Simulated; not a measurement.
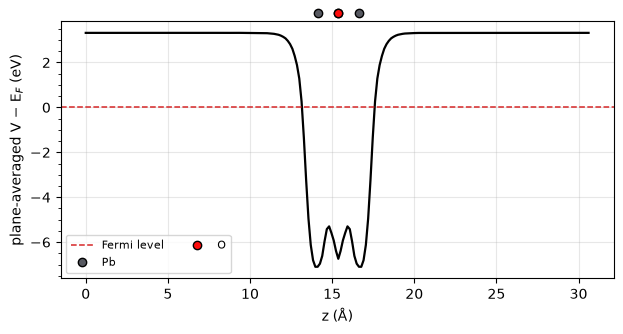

*PbO (slab). Plane average of the electrostatic potential (local pseudopotential plus Hartree) felt by an electron across the slab. Circles mark the heights of the atoms.*

These are results of an electronic-structure code, DFT PBE+D3(BJ), scalar-relativistic, plane waves, PAW, not measurements.

In a PAW calculation such maps are meaningful between the atoms, not at the nuclei.

How far above the Fermi level of the calculation is the vacuum level?

3.3 eV. The slab has a gap, so where the Fermi level lies in it, or at its edge, is a convention, and this isn't a work function in the metallic sense.

What are the slab's thickness and the vacuum gap?

The outermost nuclei are 2.5 Å apart, in 3 atomic planes; the rest of the cell's height, 28.3 Å, is vacuum.

Cost: the PBE+D3(BJ) single point behind this (4 atoms in its input) needed 8.4 s of wall time on one thread of Intel Xeon Platinum 8375C (Ice Lake), with a peak memory of 0.6 GiB. The host was shared, and the program was a development build.
